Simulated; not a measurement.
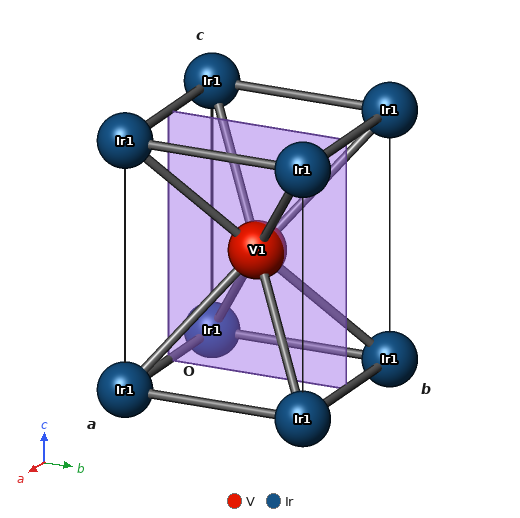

For VIr, the end point of a relaxation at a target pressure of 10 GPa with DFT PBEsol, scalar-relativistic, plane waves, PAW: the shaded plane is a symmetry element of the crystal. Geometry calculated from the standardised cell; symmetry tolerance 0.002 Å.

a = 2.692 Å, b = 2.692 Å, c = 3.598 Å, α = 90.00°, β = 90.00°, γ = 90.00°.

```json
{"atom": "V1", "x": "0.5000", "y": "0.5000", "z": "0.5000"}
{"atom": "Ir1", "x": "0.0000", "y": "0.0000", "z": "0.0000"}
```

Is it a mirror or a glide plane, and what is the operation?

It is a mirror plane, parallel to (1 0 0), through (1/2, 1/2, 1/2): x, y, z → −x+1, y, z.

Onto which atom does it carry each atom (up to whole multiples of a, b and c)?

V1 → V1, Ir1 → Ir1.

What is the crystal's space group?

No. 123, P4/mmm.

The run behind this (2 atoms in its input) took 68 s of wall time on one thread (processor not recorded). The program was a development build.
